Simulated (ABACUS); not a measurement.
# Single-point calculation of GaSb (part 2 of 3)

Continued. System: GaSb (F-43m, 2 atoms in the cell). Method: Kohn-Sham DFT of a periodic cell, HSE-type, SG15 ONCV 1.2 PBE, no spin polarisation (ABACUS 3.10.1); cutoff 1360.57 eV, 4×4×4 k-mesh, fermi-dirac of 0.05 eV. The structure derives from an entry of the Crystallography Open Database. It belongs to a series of runs on one base structure; here: exact_exchange_share = 0.1.

Geometry of the input (Å; fractional positions):
```
0.0000  3.0590  3.0590
3.0590  0.0000  3.0590
3.0590  3.0590  0.0000
Sb 0.7500  0.7500  0.7500
Ga 0.0000  0.0000  0.0000
```

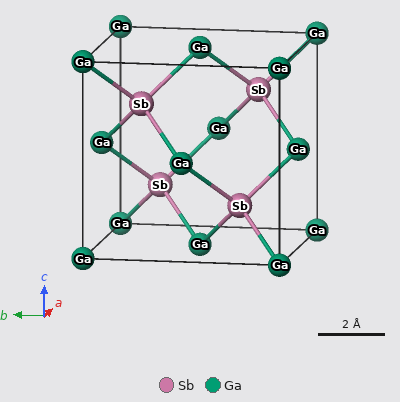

*The structure (ball-and-stick view of the cell 4 times as large as that of the calculation, set on its symmetry axes, seen at an oblique angle). An atom can appear more than once, as a periodic image.*

## Output, continued
```
----------------------------------------------------------
     Energy           Rydberg                 eV
----------------------------------------------------------
 E_KohnSham     -272.3614611733      -3705.6677875625
 E_Harris       -272.2989651952      -3704.8174861578
 E_Fermi        0.6949777017         9.4556567263
----------------------------------------------------------

 LCAO ALGORITHM --------------- ION=   1  ELEC=   4--------------------------------
 DeltaE_womix = -0.49118 eV

 Density error is 0.000690962470263
----------------------------------------------------------
     Energy           Rydberg                 eV
----------------------------------------------------------
 E_KohnSham     -272.3615048217      -3705.6683814302
 E_Harris       -272.3254391140      -3705.1776823031
 E_Fermi        0.6972322618         9.4863315901
----------------------------------------------------------

 LCAO ALGORITHM --------------- ION=   1  ELEC=   5--------------------------------
 DeltaE_womix = -0.105749 eV

 Density error is 0.000183476932694
----------------------------------------------------------
     Energy           Rydberg                 eV
----------------------------------------------------------
 E_KohnSham     -272.3615081808      -3705.6684271326
 E_Harris       -272.3537361095      -3705.5626826774
 E_Fermi        0.6976958875         9.4926395406
----------------------------------------------------------

 LCAO ALGORITHM --------------- ION=   1  ELEC=   6--------------------------------
 DeltaE_womix = -0.00513633 eV

 Density error is 1.55230573416e-05
----------------------------------------------------------
     Energy           Rydberg                 eV
----------------------------------------------------------
 E_KohnSham     -272.3615082860      -3705.6684285638
 E_Harris       -272.3611308647      -3705.6632934834
 E_Fermi        0.6979074397         9.4955178564
----------------------------------------------------------

 LCAO ALGORITHM --------------- ION=   1  ELEC=   7--------------------------------
 DeltaE_womix = -0.00112674 eV

 Density error is 1.28084375874e-06
----------------------------------------------------------
     Energy           Rydberg                 eV
----------------------------------------------------------
 E_KohnSham     -272.3615082864      -3705.6684285689
 E_Harris       -272.3614254728      -3705.6673018325
 E_Fermi        0.6979197673         9.4956855818
----------------------------------------------------------

 LCAO ALGORITHM --------------- ION=   1  ELEC=   8--------------------------------
 DeltaE_womix = 0.000165599 eV

 Density error is 1.78346964742e-07
----------------------------------------------------------
     Energy           Rydberg                 eV
----------------------------------------------------------
 E_KohnSham     -272.3615082865      -3705.6684285702
 E_Harris       -272.3615204579      -3705.6685941705
 E_Fermi        0.6979212960         9.4957063817
----------------------------------------------------------

 LCAO ALGORITHM --------------- ION=   1  ELEC=   9--------------------------------
 DeltaE_womix = -7.26991e-11 eV

 Density error is 3.65282169777e-08
----------------------------------------------------------
     Energy           Rydberg                 eV
----------------------------------------------------------
 E_KohnSham     -272.3615082865      -3705.6684285702
 E_KS(sigma->0) -272.3614088475      -3705.6670756334
 E_Harris       -272.3615061905      -3705.6684000525
 E_band         -15.8001611824       -214.9722213991
 E_one_elec     -138.4826646209      -1884.1533130675
 E_Hartree      83.4154024470        1134.9247742425
 E_xc           -33.9943714670       -462.5171518799
 E_Ewald        -183.2996757676      -2493.9200319917
 E_entropy(-TS) -0.0001988780        -0.0027058736
 E_descf        0.0000000000         0.0000000000
 E_exx          0.0000000000         0.0000000000
 E_Fermi        0.6979211417         9.4957042816
----------------------------------------------------------

 LCAO ALGORITHM --------------- ION=   1  ELEC=   1--------------------------------
 DeltaE_womix = -6.36469 eV

 Density error is 0.0129375432928
----------------------------------------------------------
     Energy           Rydberg                 eV
----------------------------------------------------------
 E_KohnSham     -271.7865272775      -3697.8454106069
 E_Harris       -275.2894915231      -3745.5056842364
 E_Fermi        0.6111620381         8.3152861199
----------------------------------------------------------

 LCAO ALGORITHM --------------- ION=   1  ELEC=   2--------------------------------
 DeltaE_womix = 14.4317 eV

 Density error is 0.0111302346942
----------------------------------------------------------
     Energy           Rydberg                 eV
----------------------------------------------------------
 E_KohnSham     -271.8018774135      -3698.0542599215
 E_Harris       -272.8849264832      -3712.7898984823
 E_Fermi        0.6997756194         9.5209357457
----------------------------------------------------------

 LCAO ALGORITHM --------------- ION=   1  ELEC=   3--------------------------------
 DeltaE_womix = 8.65483 eV

 Density error is 0.00645011512519
----------------------------------------------------------
     Energy           Rydberg                 eV
----------------------------------------------------------
 E_KohnSham     -271.8007115774      -3698.0383979071
 E_Harris       -272.4386399345      -3706.7178584791
 E_Fermi        0.6950156737         9.4561733615
----------------------------------------------------------

 LCAO ALGORITHM --------------- ION=   1  ELEC=   4--------------------------------
 DeltaE_womix = 0.741319 eV

 Density error is 0.000527876069857
----------------------------------------------------------
     Energy           Rydberg                 eV
----------------------------------------------------------
 E_KohnSham     -271.8010161700      -3698.0425421021
 E_Harris       -271.8558232893      -3698.7882312150
 E_Fermi        0.6885640879         9.3683950340
----------------------------------------------------------

 LCAO ALGORITHM --------------- ION=   1  ELEC=   5--------------------------------
 DeltaE_womix = 0.305297 eV

 Density error is 0.000216459312162
----------------------------------------------------------
     Energy           Rydberg                 eV
----------------------------------------------------------
 E_KohnSham     -271.8010156986      -3698.0425356879
 E_Harris       -271.8234575401      -3698.3478726068
 E_Fermi        0.6881028883         9.3621200916
----------------------------------------------------------

 LCAO ALGORITHM --------------- ION=   1  ELEC=   6--------------------------------
 DeltaE_womix = 0.0309398 eV

 Density error is 2.49074929857e-05
----------------------------------------------------------
     Energy           Rydberg                 eV
----------------------------------------------------------
 E_KohnSham     -271.8010159731      -3698.0425394227
 E_Harris       -271.8032904823      -3698.0734857091
 E_Fermi        0.6878595420         9.3588091950
----------------------------------------------------------

 LCAO ALGORITHM --------------- ION=   1  ELEC=   7--------------------------------
 DeltaE_womix = -0.0067739 eV

 Density error is 5.92167144616e-06
----------------------------------------------------------
     Energy           Rydberg                 eV
----------------------------------------------------------
 E_KohnSham     -271.8010162868      -3698.0425436918
 E_Harris       -271.8005185753      -3698.0357719795
 E_Fermi        0.6878203837         9.3582764183
----------------------------------------------------------

 LCAO ALGORITHM --------------- ION=   1  ELEC=   8--------------------------------
 DeltaE_womix = -0.000125597 eV

 Density error is 2.71179081464e-07
----------------------------------------------------------
     Energy           Rydberg                 eV
----------------------------------------------------------
 E_KohnSham     -271.8010163150      -3698.0425440750
 E_Harris       -271.8010070558      -3698.0424180975
 E_Fermi        0.6878258260         9.3583504648
----------------------------------------------------------

 LCAO ALGORITHM --------------- ION=   1  ELEC=   9--------------------------------
 DeltaE_womix = 8.87274e-05 eV

 Density error is 1.6289735146e-07
----------------------------------------------------------
     Energy           Rydberg                 eV
----------------------------------------------------------
 E_KohnSham     -271.8010161439      -3698.0425417472
 E_Harris       -271.8010226604      -3698.0426304081
 E_Fermi        0.6878259460         9.3583520983
----------------------------------------------------------

 LCAO ALGORITHM --------------- ION=   1  ELEC=  10--------------------------------
 DeltaE_womix = 0.000235675 eV

 Density error is 1.70982710129e-07
----------------------------------------------------------
     Energy           Rydberg                 eV
----------------------------------------------------------
 E_KohnSham     -271.8010163467      -3698.0425445062
 E_Harris       -271.8010338151      -3698.0427821757
 E_Fermi        0.6878257775         9.3583498046
----------------------------------------------------------

 LCAO ALGORITHM --------------- ION=   1  ELEC=  11--------------------------------
 DeltaE_womix = 3.03873e-06 eV

 Density error is 5.72682612349e-08
----------------------------------------------------------
     Energy           Rydberg                 eV
----------------------------------------------------------
 E_KohnSham     -271.8010161234      -3698.0425414675
 E_KS(sigma->0) -271.8009891902      -3698.0421750230
 E_Harris       -271.8010141026      -3698.0425139733
 E_band         -16.6555750872       -226.6107246531
 E_one_elec     -138.3778890323      -1882.7277680503
 E_Hartree      83.2896176641        1133.2133844731
 E_xc           -31.1538148626       -423.8693965687
 E_Ewald        -183.2996757676      -2493.9200319917
 E_entropy(-TS) -0.0000538663        -0.0007328890
 E_descf        0.0000000000         0.0000000000
 E_exx          -2.2592002587        -30.7379964407
 E_Fermi        0.6878257726         9.3583497390
----------------------------------------------------------

 LCAO ALGORITHM --------------- ION=   1  ELEC=   1--------------------------------
 DeltaE_womix = 0.0395301 eV

 Density error is 0.000179156719603
----------------------------------------------------------
     Energy           Rydberg                 eV
----------------------------------------------------------
 E_KohnSham     -271.8010569264      -3698.0430966210
 E_Harris       -271.8038155243      -3698.0806292717
 E_Fermi        0.6878783686         9.3590653437
----------------------------------------------------------

 LCAO ALGORITHM --------------- ION=   1  ELEC=   2--------------------------------
 DeltaE_womix = -0.0151466 eV

 Density error is 3.80986717796e-05
----------------------------------------------------------
     Energy           Rydberg                 eV
----------------------------------------------------------
 E_KohnSham     -271.8010571377      -3698.0430994960
 E_Harris       -271.7999439950      -3698.0279544127
 E_Fermi        0.6879044392         9.3594200533
----------------------------------------------------------

 LCAO ALGORITHM --------------- ION=   1  ELEC=   3--------------------------------
 DeltaE_womix = -0.00340745 eV

 Density error is 1.41364844082e-05
----------------------------------------------------------
     Energy           Rydberg                 eV
```

Timing: the HSE-type single point behind this (2 atoms in its input) took 1.7 min (wall time) on 8 threads of Intel Xeon 6975P-C (Granite Rapids). Launch command: `OMP_NUM_THREADS=8 abacus > log`. The host was shared with other jobs.
